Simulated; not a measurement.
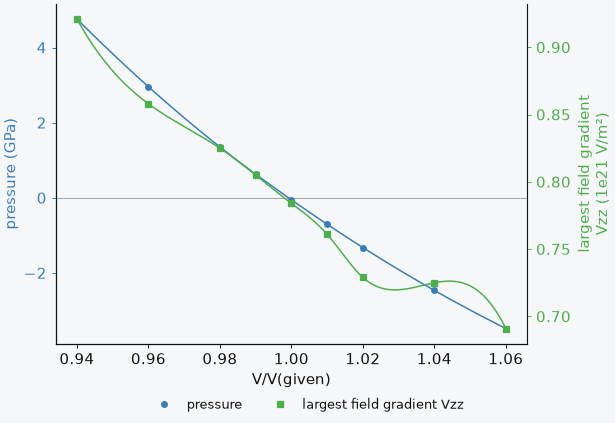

The plot gives the computed pressure and largest field gradient Vzz against V/V(given) for Ge, space group P6_3/mmc (No. 194).

The given structure:
```yaml
crystal:
  lattice:
    - [3.99759, 0.00000, 0.00000]
    - [-1.99879, 3.46201, 0.00000]
    - [0.00000, 0.00000, 6.59938]
  atoms:
    - { symbol: Ge, position: [0.66667, 0.33333, 0.06290] }
    - { symbol: Ge, position: [0.33333, 0.66667, 0.56290] }
    - { symbol: Ge, position: [0.66667, 0.33333, 0.43710] }
    - { symbol: Ge, position: [0.33333, 0.66667, 0.93710] }
```

Computed with an electronic-structure code: periodic Kohn-Sham DFT of a crystal at fixed atoms, scaled to the stated factor times the given cell; pressure positive in compression. Level: PBEsol.

method frozen-core PAW; relativity scalar; k mesh 11×11×6; occupations Fermi–Dirac; smearing width 0.05 eV; wave cutoff 420 eV; PAW set soft_2.

V(given) is 22.83 Å³/atom.

Question: What does the pressure do across the range?

Answer: It falls from 4.761 GPa at V/V(given) 0.94 to −3.477 GPa at 1.06, and changes sign near 1.00.

Question: Read off the course of the largest field gradient Vzz.

Answer: It falls from 0.921 1e21 V/m² at V/V(given) 0.94 to 0.691 1e21 V/m² at 1.06.

Question: What does the calculation give for the volume at zero pressure from a fit of the pressures?

Answer: 22.8 Å³/atom.

Question: What does the calculation give for the bulk modulus from that fit?

Answer: 67.1 GPa.

Keep in mind: PAW files made with PBE; no gap: field gradients move with the k mesh; the atomic fractions, and in a volume scan the shape, are frozen while scaling, which makes layered, chain and framework solids too stiff.

Run times: 9 timed runs behind this (inputs of 4 atoms) took 8.8 to 57 s of wall time each (median 9.1 s), on one thread of Arm Neoverse V2. Launch command: `dft run input.yaml --threads 1 --pin off --max-ram 6144MiB --backend cpu --events-out ev --progress --plain --runs-dir out`. The hosts were shared, so the times are rough. The program was a development build.
